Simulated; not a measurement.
**Geometry relaxation of TiB (part 1 of 3)**

TiB (F-43m, 2 atoms in the cell), computed with DFT, PBEsol, PAW with the program's default frozen-core files, scalar-relativistic, no spin polarisation.

The structure derives from an entry of the Crystallography Open Database. It belongs to a series of runs on one base structure; here: cell and atoms relaxed, PAW files. Figures and captions count atoms from 1; the log counts them from 0 in places.

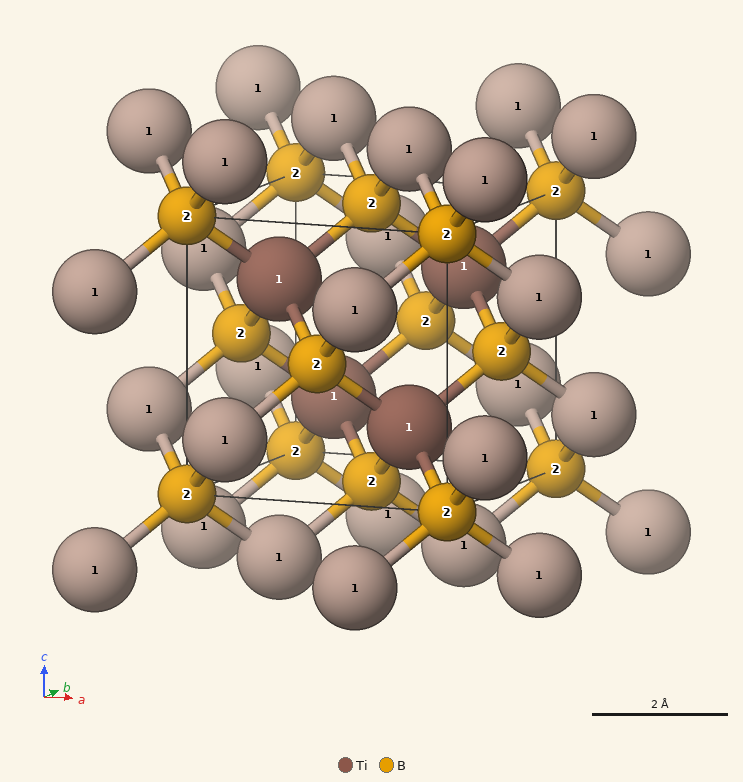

Figure 1. The input geometry (ball-and-stick view of the cell 4 times as large as that of the calculation, set on its symmetry axes, seen slightly off an axis; neighbours outside the cell are drawn fainter; atoms are numbered from 1 in the order of the input).

Summary

```json
{"quantity": "outcome", "value": "converged"}
{"quantity": "space group (tolerance 0.01 Å)", "value": "F-43m (216)"}
{"quantity": "electrons treated", "value": "15"}
{"quantity": "free energy", "value": "−2625.0267 eV"}
{"quantity": "Fermi energy", "value": "8.495 eV"}
{"quantity": "pressure", "value": "0.02 GPa"}
{"quantity": "final volume", "value": "29.54 Å³"}
{"quantity": "largest force (length of the vector) at the end", "value": "under 0.001 eV/Å"}
{"quantity": "final cell", "value": "a = 3.470 Å, b = 3.470 Å, c = 3.470 Å, α = 60.00°, β = 60.00°, γ = 60.00°"}
{"quantity": "hardware", "value": "1 thread of Arm Neoverse V1, 24 GiB of memory available, shared host"}
{"quantity": "wall time", "value": "52 s"}
{"quantity": "peak memory", "value": "0.38 GiB"}
```

Input file
```yaml
crystal:
  lattice:
    - [0.0, 2.101, 2.101]
    - [2.101, 0.0, 2.101]
    - [2.101, 2.101, 0.0]
  atoms:
    - { symbol: Ti, position: [0.25, 0.25, 0.25] }
    - { symbol: B, position: [0.0, 0.0, 0.0] }
kpoints:
  mp_grid: { grid: [17, 17, 17] }
scf:
  occupations: { method: fermi_dirac, width: 0.05 }
hamiltonian:
  xc: pbesol
  pseudopotentials: { kind: paw }
output:
  forces: true
  stress: true
  write_density: true
  write_potential: true
  elf: true
  volumetric_format: npy
relax:
  f_tol: 0.005
  max_steps: 50
  cell: {}
```

Launched with:
```bash
dft run input.yaml --threads 1 --pin off --max-ram 2048MiB --backend cpu --events-out ev --progress --plain --runs-dir out
```

Log
```
Engine: dft, aarch64-unknown-linux-gnu
Pseudopotentials: kind: paw
Pseudopotential: Ti, paw, valence charge 12, recommended cutoff 420 eV (normal), Ti.paw
Pseudopotential: B, paw, valence charge 3, recommended cutoff 420 eV (normal), B.paw
Functional definition: PBEsol
  exchange = pbesol_x
  correlation = pbesol_c
Crystal: 2 atoms, lattice volume = 18.548 Å³
Basis set: ecut = 420 eV, 339 PW (Γ), exchange–correlation on 40×40×40 points (8 copies of the dense FFT grid, shifted against one another)
Bands: 12, of which v1, the nominal top of the filled ones, is band 8 counted from 1 (7 counted from 0)
Symmetry: 24 space group operations
Space group: F-43m (ITA 216), of the structure as read, at distance tolerance 2.6e-5 Å
k-points: 165 of 4913 (time reversal used)
Non-local potential: Ti, projectors of the file, l = 0: 3, l = 1: 2, l = 2: 3, l = 3: 1
Non-local potential: B, projectors of the file, l = 0: 2, l = 1: 2, l = 2: 1
PAW form: soft (Blöchl's): semilocal exchange-correlation on the pseudo side does not see the compensation charge
PAW frozen core: Ti, regenerated for the run's functional, and the local potential with it (the file was generated under x = pbe(κ = 0.804, μ = 0.2195149727645171), c = pbe(β = 0.06672455060314922))
PAW frozen core: B, regenerated for the run's functional, and the local potential with it (the file was generated under x = pbe(κ = 0.804, μ = 0.2195149727645171), c = pbe(β = 0.06672455060314922))
PAW one-centre angular grid: Ti, 590 points (default); XC on 64 Gauss nodes
PAW one-centre angular grid: B, 110 points (default); XC on 64 Gauss nodes
Initial density: superposition of atomic densities (neutral atoms: chi_scale 0, normalization atom), corrected by the library's trained network
Initial wavefunctions: pseudopotential atomic-orbital guess
Functional: x = pbesol(κ = 0.804, μ = 0.12345679012345678), c = pbesol(β = 0.046)
SCF iter   1: F=—  HF=-2622.304614 eV  |F-HF|=—  |Δ(HF+E_count)|=         —  Δρ=1.08e-2  dr2=2.07e-2  ethr=1.77e-3  ⟨swp⟩=4.7  Hψ=9747  notcnv=0
preconditioner: auto → none  [metal: Δε(μ)=0.030 eV  Ē_g=7.998 eV  σ=0.050 eV  W_gap=0.15  n_scr=8 (ndim 8)  ℏωp=22.8 eV  f_vac=0.000  D(μ)=0.60/eV (n_scr^D=0)  sad-step TF]
SCF iter   2: F=—  HF=-2622.301731 eV  |F-HF|=—  |Δ(HF+E_count)|=   2.88e-3  Δρ=7.05e-3  dr2=9.30e-3  ethr=1.38e-4  ⟨swp⟩=2.0  Hψ=3757  notcnv=0
SCF iter   3: F=—  HF=-2622.299415 eV  |F-HF|=—  |Δ(HF+E_count)|=   2.32e-3  Δρ=4.89e-4  dr2=2.00e-5  ethr=6.20e-5  ⟨swp⟩=2.0  Hψ=3273  notcnv=0  defer=1
SCF iter   4: F=—  HF=-2622.299419 eV  |F-HF|=—  |Δ(HF+E_count)|=   4.73e-6  Δρ=8.69e-5  dr2=6.08e-7  ethr=1.33e-7  ⟨swp⟩=2.4  Hψ=3097  notcnv=0  defer=1
iter 5 did not close the SCF: its close was put off for the readings that it lacked (scf_convergence_deferred on its scf_iter line)
SCF iter   5: F=-2622.299420 eV  HF=-2622.299420 eV  |F-HF|=1.14e-9  |Δ(HF+E_count)|=   9.57e-8  Δρ=8.70e-6  dr2=4.52e-9  ethr=4.06e-9  ⟨swp⟩=3.0  Hψ=3226  notcnv=0  defer=1
SCF iter   6: F=-2622.299420 eV  HF=-2622.299420 eV  |F-HF|=2.00e-10  |Δ(HF+E_count)|=  7.53e-10  Δρ=1.41e-6  dr2=1.99e-10  ethr=3.02e-11  ⟨swp⟩=4.7  Hψ=9221  notcnv=0
SCF 1 converged in 6 iterations: F = -2622.299420 eV  dr2 = 1.99e-10
  greatest PAW one-centre occupation: 0.999 electrons in one spin orbital (limit 2), on the Ti atom at site 0 (counted from 0), in its partial waves of l = 0
relax step   1: F+E_penalty+E_count = -2622.29941952 eV  Δ(F+E_penalty+E_count) = +0.000e0 eV  max|allowed force component| = 5.274e-16 eV/Å  Δτ_max = 0.0000 Å  P = +112.340 GPa  Ω = 18.548 Å³  (6 SCF iters, dr2 threshold 1.00e-7 eV, accepted)
Crystal: 2 atoms, lattice volume = 21.396 Å³
Basis set: ecut = 420 eV, 411 PW (Γ), exchange–correlation on 40×40×40 points (8 copies of the dense FFT grid, shifted against one another)
Initial density: handed on by an earlier stage of this run
Initial wavefunctions: those handed on with the density
iter 1 solved again at ethr=7.34e-4 eV; its pass at ethr=3.10e-3 eV (dr2=1.10e-1 eV) is discarded
SCF iter   1: F=—  HF=-2623.827455 eV  |F-HF|=—  |Δ(HF+E_count)|=         —  Δρ=2.04e-2  dr2=1.10e-1  ethr=7.34e-4  ⟨swp⟩=1.0  Hψ=14485  notcnv=0
preconditioner: auto → none  [metal: Δε(μ)=0.013 eV  Ē_g=7.152 eV  σ=0.050 eV  W_gap=0.06  n_scr=8 (ndim 8)  ℏωp=21.2 eV  f_vac=0.000  D(μ)=0.81/eV (n_scr^D=8)]
SCF iter   2: F=—  HF=-2623.801077 eV  |F-HF|=—  |Δ(HF+E_count)|=   2.64e-2  Δρ=7.57e-3  dr2=1.33e-2  ethr=7.34e-4  ⟨swp⟩=2.4  Hψ=3196  notcnv=0
SCF iter   3: F=—  HF=-2623.799048 eV  |F-HF|=—  |Δ(HF+E_count)|=   2.03e-3  Δρ=9.38e-4  dr2=7.28e-5  ethr=8.88e-5  ⟨swp⟩=2.0  Hψ=3293  notcnv=0
SCF iter   4: F=—  HF=-2623.799141 eV  |F-HF|=—  |Δ(HF+E_count)|=   9.32e-5  Δρ=1.04e-4  dr2=1.51e-6  ethr=4.85e-7  ⟨swp⟩=2.5  Hψ=2888  notcnv=0
iter 5 did not close the SCF: its close was put off for the readings that it lacked (scf_convergence_deferred on its scf_iter line)
SCF iter   5: F=-2623.799141 eV  HF=-2623.799141 eV  |F-HF|=3.47e-9  |Δ(HF+E_count)|=   5.02e-8  Δρ=1.17e-5  dr2=1.76e-8  ethr=1.01e-8  ⟨swp⟩=2.5  Hψ=3235  notcnv=0
SCF iter   6: F=-2623.799141 eV  HF=-2623.799141 eV  |F-HF|=8.55e-11  |Δ(HF+E_count)|=  7.27e-10  Δρ=1.06e-6  dr2=1.70e-10  ethr=1.17e-10  ⟨swp⟩=5.0  Hψ=9878  notcnv=0
SCF 2 converged in 6 iterations: F = -2623.799141 eV  dr2 = 1.70e-10
relax step   2: F+E_penalty+E_count = -2623.79914076 eV  Δ(F+E_penalty+E_count) = -1.500e0 eV  max|allowed force component| = 1.741e-16 eV/Å  Δτ_max = 0.0000 Å  P = +60.966 GPa  Ω = 21.396 Å³  energy of the carried Pulay correction = -2.142e-3 eV  (6 SCF iters, dr2 threshold 2.00e-7 eV, accepted)
Crystal: 2 atoms, lattice volume = 24.520 Å³
Basis set: ecut = 420 eV, 531 PW (Γ), exchange–correlation on 40×40×40 points (8 copies of the dense FFT grid, shifted against one another)
iter 1 solved again at ethr=8.01e-4 eV; its pass at ethr=3.10e-3 eV (dr2=1.20e-1 eV) is discarded
SCF iter   1: F=—  HF=-2624.654473 eV  |F-HF|=—  |Δ(HF+E_count)|=         —  Δρ=1.90e-2  dr2=1.21e-1  ethr=8.01e-4  ⟨swp⟩=1.0  Hψ=14567  notcnv=0
preconditioner: auto → none  [metal: Δε(μ)=0.024 eV  Ē_g=6.409 eV  σ=0.050 eV  W_gap=0.12  n_scr=8 (ndim 8)  ℏωp=19.8 eV  f_vac=0.000  D(μ)=1.07/eV (n_scr^D=14)]
SCF iter   2: F=—  HF=-2624.625583 eV  |F-HF|=—  |Δ(HF+E_count)|=   2.89e-2  Δρ=6.81e-3  dr2=1.39e-2  ethr=8.01e-4  ⟨swp⟩=2.1  Hψ=3153  notcnv=0
SCF iter   3: F=—  HF=-2624.622893 eV  |F-HF|=—  |Δ(HF+E_count)|=   2.69e-3  Δρ=8.36e-4  dr2=7.31e-5  ethr=9.25e-5  ⟨swp⟩=2.0  Hψ=3295  notcnv=0
SCF iter   4: F=—  HF=-2624.622947 eV  |F-HF|=—  |Δ(HF+E_count)|=   5.41e-5  Δρ=9.48e-5  dr2=1.36e-6  ethr=4.88e-7  ⟨swp⟩=2.1  Hψ=2844  notcnv=0
iter 5 did not close the SCF: its close was put off for the readings that it lacked (scf_convergence_deferred on its scf_iter line)
SCF iter   5: F=-2624.622947 eV  HF=-2624.622947 eV  |F-HF|=9.10e-10  |Δ(HF+E_count)|=   2.26e-7  Δρ=1.06e-5  dr2=1.52e-8  ethr=9.06e-9  ⟨swp⟩=2.9  Hψ=3282  notcnv=0
SCF iter   6: F=-2624.622947 eV  HF=-2624.622947 eV  |F-HF|=7.19e-11  |Δ(HF+E_count)|=   1.58e-9  Δρ=1.03e-6  dr2=1.49e-10  ethr=1.01e-10  ⟨swp⟩=5.1  Hψ=10003  notcnv=0
SCF 3 converged in 6 iterations: F = -2624.622947 eV  dr2 = 1.49e-10
relax step   3: F+E_penalty+E_count = -2624.62294718 eV  Δ(F+E_penalty+E_count) = -8.238e-1 eV  max|allowed force component| = 2.764e-16 eV/Å  Δτ_max = 0.0000 Å  P = +26.464 GPa  Ω = 24.520 Å³  energy of the carried Pulay correction = -4.170e-3 eV  (6 SCF iters, dr2 threshold 2.00e-7 eV, accepted)
Crystal: 2 atoms, lattice volume = 27.602 Å³
Basis set: ecut = 420 eV, 537 PW (Γ), exchange–correlation on 40×40×40 points (8 copies of the dense FFT grid, shifted against one another)
iter 1 solved again at ethr=6.99e-4 eV; its pass at ethr=3.10e-3 eV (dr2=1.05e-1 eV) is discarded
SCF iter   1: F=—  HF=-2624.931254 eV  |F-HF|=—  |Δ(HF+E_count)|=         —  Δρ=1.62e-2  dr2=1.06e-1  ethr=6.99e-4  ⟨swp⟩=1.0  Hψ=14582  notcnv=0
preconditioner: auto → none  [metal: Δε(μ)=0.023 eV  Ē_g=5.824 eV  σ=0.050 eV  W_gap=0.11  n_scr=8 (ndim 8)  ℏωp=18.7 eV  f_vac=0.000  D(μ)=1.32/eV (n_scr^D=14)]
SCF iter   2: F=—  HF=-2624.906611 eV  |F-HF|=—  |Δ(HF+E_count)|=   2.46e-2  Δρ=5.51e-3  dr2=1.11e-2  ethr=6.99e-4  ⟨swp⟩=2.3  Hψ=3136  notcnv=0
SCF iter   3: F=—  HF=-2624.904271 eV  |F-HF|=—  |Δ(HF+E_count)|=   2.34e-3  Δρ=6.77e-4  dr2=6.05e-5  ethr=7.42e-5  ⟨swp⟩=2.0  Hψ=3195  notcnv=0
SCF iter   4: F=—  HF=-2624.904264 eV  |F-HF|=—  |Δ(HF+E_count)|=   6.54e-6  Δρ=8.12e-5  dr2=9.44e-7  ethr=4.03e-7  ⟨swp⟩=2.0  Hψ=2685  notcnv=0
iter 5 did not close the SCF: its close was put off for the readings that it lacked (scf_convergence_deferred on its scf_iter line)
SCF iter   5: F=-2624.904265 eV  HF=-2624.904265 eV  |F-HF|=1.16e-9  |Δ(HF+E_count)|=   3.82e-7  Δρ=1.00e-5  dr2=1.61e-8  ethr=6.30e-9  ⟨swp⟩=2.7  Hψ=3044  notcnv=0
SCF iter   6: F=-2624.904265 eV  HF=-2624.904265 eV  |F-HF|=1.82e-12  |Δ(HF+E_count)|=   3.40e-9  Δρ=6.55e-7  dr2=5.59e-11  ethr=1.07e-10  ⟨swp⟩=5.0  Hψ=9877  notcnv=0
SCF 4 converged in 6 iterations: F = -2624.904265 eV  dr2 = 5.59e-11
relax step   4: F+E_penalty+E_count = -2624.90426462 eV  Δ(F+E_penalty+E_count) = -2.813e-1 eV  max|allowed force component| = 2.648e-16 eV/Å  Δτ_max = 0.0000 Å  P = +4.364 GPa  Ω = 27.602 Å³  energy of the carried Pulay correction = -5.906e-3 eV  (6 SCF iters, dr2 threshold 2.00e-7 eV, accepted)
Crystal: 2 atoms, lattice volume = 28.387 Å³
iter 1 solved again at ethr=3.62e-5 eV; its pass at ethr=3.10e-3 eV (dr2=5.42e-3 eV) is discarded
SCF iter   1: F=—  HF=-2624.915616 eV  |F-HF|=—  |Δ(HF+E_count)|=         —  Δρ=3.69e-3  dr2=5.74e-3  ethr=3.62e-5  ⟨swp⟩=1.0  Hψ=13751  notcnv=0
preconditioner: auto → none  [metal: Δε(μ)=0.010 eV  Ē_g=5.747 eV  σ=0.050 eV  W_gap=0.05  n_scr=8 (ndim 8)  ℏωp=18.4 eV  f_vac=0.000  D(μ)=1.40/eV (n_scr^D=14)]
SCF iter   2: F=—  HF=-2624.914269 eV  |F-HF|=—  |Δ(HF+E_count)|=   1.35e-3  Δρ=1.24e-3  dr2=5.93e-4  ethr=3.62e-5  ⟨swp⟩=2.2  Hψ=2410  notcnv=0
SCF iter   3: F=—  HF=-2624.914142 eV  |F-HF|=—  |Δ(HF+E_count)|=   1.27e-4  Δρ=1.51e-4  dr2=3.27e-6  ethr=3.95e-6  ⟨swp⟩=2.0  Hψ=2535  notcnv=0
SCF iter   4: F=—  HF=-2624.914097 eV  |F-HF|=—  |Δ(HF+E_count)|=   4.42e-5  Δρ=1.98e-5  dr2=5.46e-8  ethr=2.18e-8  ⟨swp⟩=2.1  Hψ=2632  notcnv=0
iter 5 did not close the SCF: its close was put off for the readings that it lacked (scf_convergence_deferred on its scf_iter line)
SCF iter   5: F=-2624.914097 eV  HF=-2624.914097 eV  |F-HF|=1.65e-10  |Δ(HF+E_count)|=   2.81e-8  Δρ=2.48e-6  dr2=1.10e-9  ethr=3.64e-10  ⟨swp⟩=2.6  Hψ=2806  notcnv=0
SCF iter   6: F=-2624.914097 eV  HF=-2624.914097 eV  |F-HF|=9.09e-13  |Δ(HF+E_count)|=  2.31e-10  Δρ=1.40e-7  dr2=3.06e-12  ethr=7.34e-12  ⟨swp⟩=4.6  Hψ=9013  notcnv=0
SCF 5 converged in 6 iterations: F = -2624.914097 eV  dr2 = 3.06e-12
relax step   5: F+E_penalty+E_count = -2624.91409745 eV  Δ(F+E_penalty+E_count) = -9.833e-3 eV  max|allowed force component| = 3.053e-16 eV/Å  Δτ_max = 0.0000 Å  P = -0.126 GPa  Ω = 28.387 Å³  energy of the carried Pulay correction = -6.314e-3 eV  (6 SCF iters, dr2 threshold 2.00e-7 eV, accepted)
Crystal: 2 atoms, lattice volume = 28.364 Å³
iter 1 solved again at ethr=3.11e-8 eV; its pass at ethr=3.10e-3 eV (dr2=4.67e-6 eV) is discarded
SCF iter   1: F=—  HF=-2624.914165 eV  |F-HF|=—  |Δ(HF+E_count)|=         —  Δρ=1.04e-4  dr2=4.54e-6  ethr=3.11e-8  ⟨swp⟩=2.4  Hψ=12464  notcnv=0
preconditioner: auto → none  [metal: Δε(μ)=0.005 eV  Ē_g=5.769 eV  σ=0.050 eV  W_gap=0.02  n_scr=8 (ndim 8)  ℏωp=18.4 eV  f_vac=0.000  D(μ)=1.41/eV (n_scr^D=14)]
SCF iter   2: F=—  HF=-2624.914118 eV  |F-HF|=—  |Δ(HF+E_count)|=   4.68e-5  Δρ=3.53e-5  dr2=4.76e-7  ethr=3.02e-8  ⟨swp⟩=2.3  Hψ=2453  notcnv=0
iter 3 did not close the SCF: its close was put off for the readings that it lacked (scf_convergence_deferred on its scf_iter line)
SCF iter   3: F=-2624.914118 eV  HF=-2624.914118 eV  |F-HF|=5.08e-10  |Δ(HF+E_count)|=   9.95e-8  Δρ=4.24e-6  dr2=2.55e-9  ethr=3.18e-9  ⟨swp⟩=2.0  Hψ=2535  notcnv=0
iter 4 did not close the SCF: its close was put off for the readings that it lacked (scf_convergence_deferred on its scf_iter line)
SCF iter   4: F=-2624.914118 eV  HF=-2624.914118 eV  |F-HF|=1.36e-12  |Δ(HF+E_count)|=  9.44e-10  Δρ=7.07e-7  dr2=7.08e-11  ethr=1.70e-11  ⟨swp⟩=2.4  Hψ=2911  notcnv=0
iter 5 did not close the SCF: its close was put off for the readings that it lacked (scf_convergence_deferred on its scf_iter line)
SCF iter   5: F=-2624.914118 eV  HF=-2624.914118 eV  |F-HF|=0.00e0  |Δ(HF+E_count)|=  2.64e-11  Δρ=8.99e-8  dr2=1.57e-12  ethr=1.00e-12  ⟨swp⟩=1.8  Hψ=2212  notcnv=0
SCF iter   6: F=-2624.914118 eV  HF=-2624.914118 eV  |F-HF|=1.36e-12  |Δ(HF+E_count)|=  9.09e-13  Δρ=6.77e-9  dr2=9.65e-15  ethr=1.00e-12  ⟨swp⟩=3.4  Hψ=7221  notcnv=0
SCF 6 converged in 6 iterations: F = -2624.914118 eV  dr2 = 9.65e-15
relax step   6: F+E_penalty+E_count = -2624.91411806 eV  Δ(F+E_penalty+E_count) = -2.060e-5 eV  max|allowed force component| = 2.822e-16 eV/Å  Δτ_max = 0.0000 Å  P = -0.001 GPa  Ω = 28.364 Å³  energy of the carried Pulay correction = -6.302e-3 eV  (6 SCF iters, accepted)
Basis set: ecut = 420 eV, 537 PW (Γ), exchange–correlation on 48×48×48 points (8 copies of the dense FFT grid, shifted against one another)
Initial wavefunctions: pseudopotential atomic-orbital guess (no wavefunctions were taken with the density)
iter 1 solved again at ethr=3.16e-6 eV; its pass at ethr=3.10e-3 eV (dr2=4.74e-4 eV) is discarded
SCF iter   1: F=—  HF=-2625.010057 eV  |F-HF|=—  |Δ(HF+E_count)|=         —  Δρ=2.84e-3  dr2=4.54e-4  ethr=3.16e-6  ⟨swp⟩=2.0  Hψ=13784  notcnv=0
preconditioner: auto → none  [metal: Δε(μ)=0.005 eV  Ē_g=5.763 eV  σ=0.050 eV  W_gap=0.02  n_scr=8 (ndim 8)  ℏωp=18.4 eV  f_vac=0.000  D(μ)=1.41/eV (n_scr^D=14)]
SCF iter   2: F=—  HF=-2625.009795 eV  |F-HF|=—  |Δ(HF+E_count)|=   2.62e-4  Δρ=1.18e-3  dr2=6.34e-5  ethr=3.02e-6  ⟨swp⟩=2.0  Hψ=3960  notcnv=0
SCF iter   3: F=—  HF=-2625.009874 eV  |F-HF|=—  |Δ(HF+E_count)|=   7.91e-5  Δρ=1.76e-4  dr2=1.80e-6  ethr=4.23e-7  ⟨swp⟩=2.0  Hψ=3225  notcnv=0
SCF iter   4: F=—  HF=-2625.009875 eV  |F-HF|=—  |Δ(HF+E_count)|=   5.43e-7  Δρ=2.33e-5  dr2=1.24e-7  ethr=1.20e-8  ⟨swp⟩=2.0  Hψ=3221  notcnv=0
SCF iter   5: F=—  HF=-2625.009875 eV  |F-HF|=—  |Δ(HF+E_count)|=   1.80e-8  Δρ=8.69e-7  dr2=1.40e-10  ethr=8.25e-10  ⟨swp⟩=2.1  Hψ=2348  notcnv=0
SCF iter   6: F=-2625.009875 eV  HF=-2625.009875 eV  |F-HF|=1.14e-11  |Δ(HF+E_count)|=  1.41e-11  Δρ=2.17e-7  dr2=1.62e-11  ethr=1.00e-12  ⟨swp⟩=6.0  Hψ=7869  notcnv=0
SCF 7 converged in 6 iterations: F = -2625.009875 eV  dr2 = 1.62e-11
relax step   7: F+E_penalty+E_count = -2625.00987462 eV  Δ(F+E_penalty+E_count) = -9.576e-2 eV  max|allowed force component| = 2.776e-16 eV/Å  Δτ_max = 0.0000 Å  P = +4.714 GPa  Ω = 28.364 Å³  stress off target by 4.71e0 GPa  SCF on the basis re-selected at this cell (its energy is not comparable with the rows above)  (6 SCF iters)
basis re-selected at this cell: Δ(F+E_penalty+E_count) = -9.576e-2 eV, ΔP = +4.715 GPa vs the last step (what re-selecting the basis moved, of the pressure what is left beyond the Pulay correction that the steps carried, after the strain that the cell walked since its last selection, with what the two solves' SCF thresholds leave and, on support functions, any second-order correction that the steps lacked; it is no measure of the basis error at this ecutwfc). The dense FFT grid was sized anew with the basis: this SCF ran on 24×24×24 points, the steps before it on 20×20×20, so part of this shift can come from that change (see relax.cell in the input reference). This SCF's stress stands 4.71e0 GPa from its target on what of the cell is left free (relax.cell.stress_tol is 5.00e-2 GPa) and its largest allowed force component is 2.78e-16 eV/Å (relax.f_tol is 5.00e-3 eV/Å): not within both, so this SCF does not close the relaxation
Crystal: 2 atoms, lattice volume = 29.242 Å³
iter 1 solved again at ethr=4.59e-5 eV; its pass at ethr=3.10e-3 eV (dr2=6.88e-3 eV) is discarded
```
